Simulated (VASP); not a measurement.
System: zincblende AlP, space group F-43m, 2 atoms in the primitive cell.

```
Al P
1.0
     0.00000    2.75287    2.75287
     2.75287    0.00000    2.75287
     2.75287    2.75287    0.00000
Al P
1 1
Direct
  0.00000 0.00000 0.00000
  0.25000 0.25000 0.25000
```

Level of theory: PBE0, VASP PAW PBE potentials, release 64 (Al, P), no spin polarisation, no spin-orbit coupling, 8×8×8 k mesh, 450 eV cutoff, Gaussian smearing of 0.02 eV; code VASP 6.6.1.

What will the band structure and density of states look like? The path is Γ–X–W–K–Γ–L–U–W–L–K|U–X.

A semiconductor. The gap along this path is 2.99 eV and indirect, from the valence-band top at Γ to the conduction-band bottom at X; the smallest direct gap is 4.66 eV, at Γ. Three bands meet at the valence-band top at Γ: it is triply degenerate (spin aside). The direct gaps are 5.78 eV at U, 4.66 eV at Γ and 5.06 eV at L.

The PAW data sets were made with another functional. The cell was derived from a database entry in an earlier step, so it needn't be the measured one.

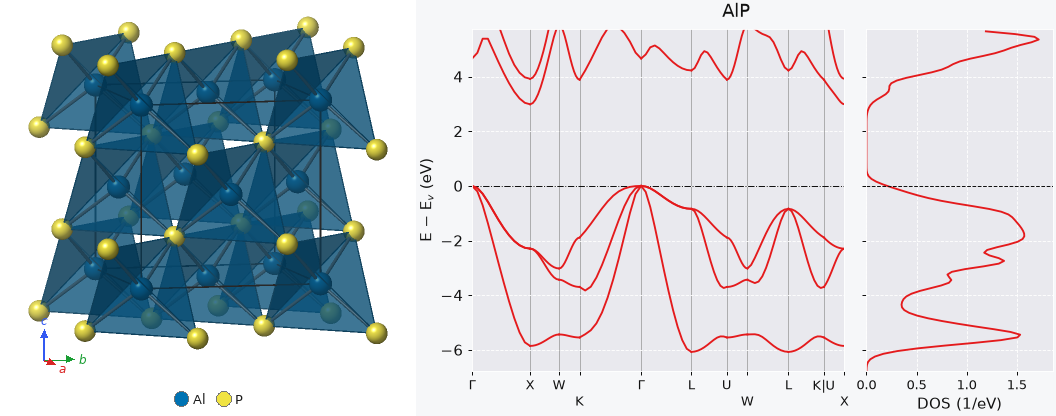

Band structure and density of states, beside the structure. Energies are counted from the top of the valence band. The DOS curve is built from the levels of the k mesh with Gaussians 0.55 eV wide, which also blur the band edges; ripples of that width can come from the mesh.

The PBE0 band structure behind this (2 atoms in its input) needed 12 min of wall time on 2 MPI ranks of Intel Xeon Platinum 8488C (Sapphire Rapids). The command was `mpirun -np 2 vasp_std > vasp.out`. The host was shared, so the time is rough.
